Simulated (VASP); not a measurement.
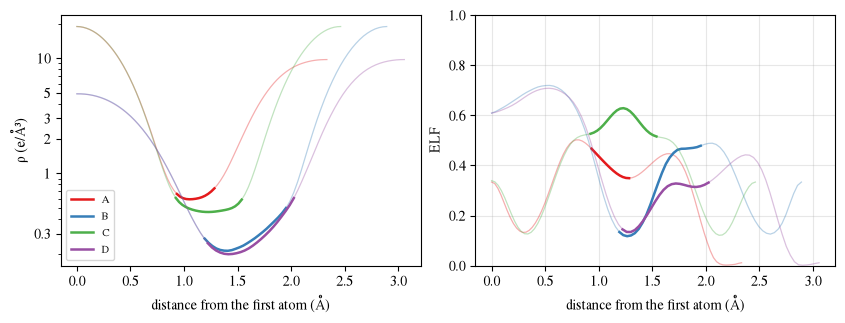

*YGe₂Rh₂. Valence charge density (pseudo) and ELF along straight lines between neighbouring atoms. Thin, pale parts lie inside the atomic spheres.*

Space group P1; not relaxed (largest force 1.4 eV/Å); computed pressure about 9 GPa in this cell.

Method: Kohn-Sham DFT of a periodic cell, PBE, VASP PAW PBE potentials, recommended (VASP).

Core electrons are frozen (PAW), and the valence fields are smoothed inside the atomic spheres.

Input

```
PREC = Accurate ; ENCUT = 520
EDIFF = 1E-7 ; ISMEAR = 1
SIGMA = 0.15 ; LREAL = F
LASPH = T ; NELM = 100
ALGO = Fast ; ISIF = 2
LWAVE = F ; LCHARG = T
GGA = PE ; LELF = T
LVHAR = T ; NBANDS = 42
```

Launched as:

```sh
cat potpaw_PBE.64/Y_sv/POTCAR potpaw_PBE.64/Ge_d/POTCAR potpaw_PBE.64/Rh_pv/POTCAR > POTCAR
mpirun -np 1 vasp_std > vasp.out
```

Below, planes, directions and counts refer to the conventional cell (a = 4.08 Å, b = 4.08 Å, c = 5.84 Å, α = 110.45°, β = 110.45°, γ = 90.00°).

**Which curve belongs to which contact (Ge–Ge, Ge–Rh, Y–Ge and Y–Rh)? The first atom named is at distance zero.**

Curve A: Ge–Rh (2.33 Å): ρ at the midpoint is about 0.62 e/Å³; the ELF is about 0.35 at the midpoint. Curve B: Y–Ge (2.89 Å): ρ is about 0.22 e/Å³ halfway; the ELF is about 0.20 at the midpoint; no localised pair shows between them. Curve C: Ge–Ge (2.46 Å): the density is about 0.46 e/Å³ at the midpoint; the ELF peaks at about 0.65 between the atoms. Curve D: Y–Rh (3.06 Å): ρ at the midpoint is about 0.21 e/Å³; the ELF is about 0.25 at the midpoint: no localised pair shows between them.

The PBE single point behind this (5 atoms in its input) needed 16 min on one MPI rank of Intel Xeon Platinum 8488C (Sapphire Rapids). The host was shared, so the time is rough.
